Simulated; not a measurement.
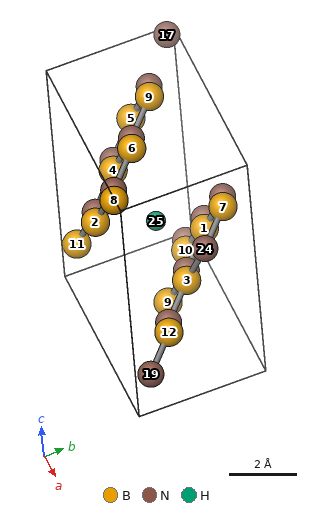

Starting structure of a defect cell of composition B$_{12}$HN$_{12}$ (cell charge +1). A ball-and-stick model of the cell of the calculation (origin shifted), seen from a free direction.

Case: H interstitial, charge +1, atoms relaxed.

All numbers below come from an electronic-structure code, DFT PBE+D3(BJ), scalar-relativistic, plane waves, PAW.

Input
```yaml
crystal:
  lattice:
    - [-3.7615274009, -3.3394822066, -4.3376638254]
    - [3.7615274009, -3.3394822066, 4.3376638254]
    - [-3.7615274009, 3.3394822066, 4.3376638254]
  atoms:
    - { symbol: B, position: [0.1666666667, 0.7500534369, 0.9167201036] }
    - { symbol: B, position: [1.0, 5.34369e-05, 5.34369e-05] }
    - { symbol: B, position: [0.3333333333, 0.5000534369, 0.8333867702] }
    - { symbol: B, position: [0.8333333333, 0.2500534369, 0.0833867702] }
    - { symbol: B, position: [0.6666666667, 0.5000534369, 0.1667201036] }
    - { symbol: B, position: [0.1666666667, 0.2500534369, 0.4167201036] }
    - { symbol: B, position: [0.5, 0.7500534369, 0.2500534369] }
    - { symbol: B, position: [0.3333333333, 5.34369e-05, 0.3333867702] }
    - { symbol: B, position: [1.0, 0.5000534369, 0.5000534369] }
    - { symbol: B, position: [0.8333333333, 0.7500534369, 0.5833867702] }
    - { symbol: B, position: [0.6666666667, 5.34369e-05, 0.6667201036] }
    - { symbol: B, position: [0.5, 0.2500534369, 0.7500534369] }
    - { symbol: "N", position: [0.1666666667, 0.0832965581, 0.2499632248] }
    - { symbol: "N", position: [1.0, 0.3332965581, 0.3332965581] }
    - { symbol: "N", position: [0.3333333333, 0.8332965581, 0.1666298914] }
    - { symbol: "N", position: [0.8333333333, 0.5832965581, 0.4166298914] }
    - { symbol: "N", position: [0.6666666667, 0.8332965581, 0.4999632248] }
    - { symbol: "N", position: [0.1666666667, 0.5832965581, 0.7499632248] }
    - { symbol: "N", position: [0.5, 0.0832965581, 0.5832965581] }
    - { symbol: "N", position: [0.3333333333, 0.3332965581, 0.6666298914] }
    - { symbol: "N", position: [1.0, 0.8332965581, 0.8332965581] }
    - { symbol: "N", position: [0.8333333333, 0.0832965581, 0.9166298914] }
    - { symbol: "N", position: [0.6666666667, 0.3332965581, 0.9999632248] }
    - { symbol: "N", position: [0.5, 0.5832965581, 0.0832965581] }
    - { symbol: H, position: [0.1173382299, 0.4088042903, -0.0041818251] }
total_charge: 1
basis:
  ecutwfc: 420
  xc_grid: 2
kpoints:
  mp_grid: { grid: [2, 2, 2], shift: [0.5, 0.5, 0.5] }
hamiltonian:
  xc: pbe
  dispersion: d3bj
scf:
  occupations: { method: gaussian, width: 0.02 }
output:
  forces: true
  stress: false
  eigenvalues: true
relax:
  adjacent_minimum: "off"
  f_tol: 0.02
  max_steps: 60
```

Run as
```bash
dft run input.yaml --threads 4 --pin off --max-ram 10240MiB --backend cpu --events-out ev --progress --plain --runs-dir out
```

Question: What does the optimiser find from here?

Answer: H25 moves most: 0.67 Å along [−2 −3 −2]. By element the largest moves are H 0.67 Å, N 0.30 Å, B 0.09 Å. The cell doesn't change. Some distances before and after: N22–H25 1.852 → 1.048 Å, B11–N22 1.447 → 1.528 Å, B11–N17 1.447 → 1.420 Å, B10–N16 1.447 → 1.440 Å. New near contacts form: N22–H25 (1.85 → 1.05 Å). Bond angles that change, for instance: N13–B2–N21 119.9° → 123.7°, B2–N22–B4 119.9° → 117.3°, B2–N13–B8 120.1° → 118.1°. The energy falls by 2.323 eV per cell of the calculation in 6 geometry steps. Largest force component: 1.9 eV/Å at the start, 0.017 eV/Å at the end.

The end point in the same view:

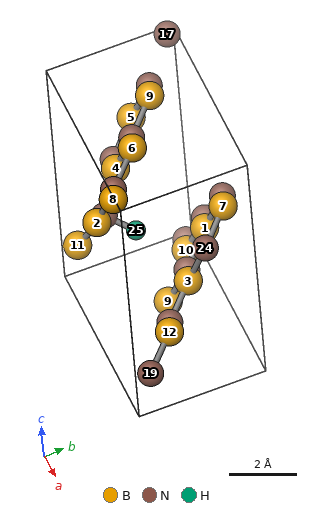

Limits of the set-up: the periodic images lie only 6.6 Å apart, so the values are limited by the cell's size; the cell is charged, on a uniform background, and energies carry no finite-size correction.

Run time: the PBE+D3(BJ) relaxation behind this (25 atoms in its input) took 20 s of wall time on 4 threads of Arm Neoverse V1, with a peak memory of 0.59 GiB. The host was shared with other jobs. The program was a development build.
